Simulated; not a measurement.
Input of the run:

```yaml
crystal:
  lattice:
    - [4.5108652591, 0.0, 0.0]
    - [-2.2554326296, 3.9065239075, 0.0]
    - [0.0, 0.0, 7.52254615]
  atoms:
    - { symbol: Eu, position: [0.0, 0.0, 0.0], spin: 7.0 }
    - { symbol: Sb, position: [0.3333333333, 0.6666666667, 0.26742567] }
    - { symbol: Sb, position: [0.6666666667, 0.3333333333, 0.73257433] }
    - { symbol: Zn, position: [0.3333333333, 0.6666666667, 0.63849701] }
    - { symbol: Zn, position: [0.6666666667, 0.3333333333, 0.36150299] }
hamiltonian:
  xc: rpbe
  pseudopotentials: { kind: paw }
magnetization:
  spin_polarized: true
kpoints:
  mp_grid: { grid: [7, 7, 4] }
  band_path:
    path:
      - [[0.0, 0.0, 0.0], [0.5, 0.0, 0.0], [0.3333333333, 0.3333333333, 0.0], [0.0, 0.0, 0.0], [0.0, 0.0, 0.5], [0.5, 0.0, 0.5], [0.3333333333, 0.3333333333, 0.5], [0.0, 0.0, 0.5]]
      - [[0.5, 0.0, 0.5], [0.5, 0.0, 0.0]]
      - [[0.3333333333, 0.3333333333, 0.0], [0.3333333333, 0.3333333333, 0.5]]
    npoints: 14
scf:
  occupations: { method: fermi_dirac, width: 0.05 }
  n_extra_bands: 12
output:
  forces: true
  stress: true
  eigenvalues: true
  fatbands: true
  write_density: true
  write_potential: true
  elf: true
  volumetric_format: npy
```

System: EuZn$_{2}$Sb$_{2}$, space group P-3m1 (No. 164), 5 atoms in the cell.

Level of theory: RPBE, built-in PAW, collinear spin, ferromagnetic start, no spin-orbit coupling, 7×7×4 k mesh, 420 eV cutoff, Fermi-Dirac smearing of 0.05 eV.

Predict the main features of the band structure. The path is Γ–M–K–Γ–A–L–H–A|L–M|K–H.

A metal: bands cross the Fermi level along this path. At Γ the nearest levels lie 0.09 eV below and 0.33 eV above the Fermi level. 5 bands within 1.5 eV of the Fermi level are narrower than 0.3 eV along the path; they lie between −0.6 and −0.2 eV and signal localised states.

The run ends ferromagnetic, with 6.95 μB a cell. A cell with one magnetic atom can't hold antiferromagnetic order, which such compounds often take. Without U or exact exchange the open f shell lies at the Fermi level, which spoils levels, moments and volumes. Spin-orbit coupling is left out, which matters for Eu and Sb. The PAW data sets were made with another functional. The cell is a database's computed one. Bands are joined in order of energy, so crossings between the computed points show as kinks or gaps.

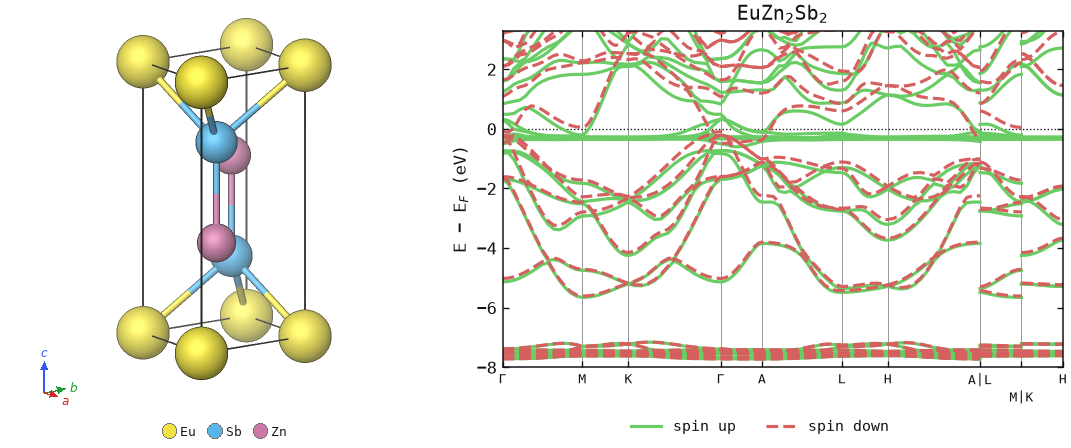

Band structure, beside the structure. Energies are counted from the Fermi level.

The RPBE band structure behind this (5 atoms in its input) needed 44 s on 2 threads of Intel Xeon Platinum 8488C (Sapphire Rapids), with a peak memory of 1 GiB. Command: `dft run input.yaml --threads 2 --pin off --max-ram 5632MiB --backend cpu --events-out ev --progress --plain --runs-dir out`. The host was shared, and the program was a development build.
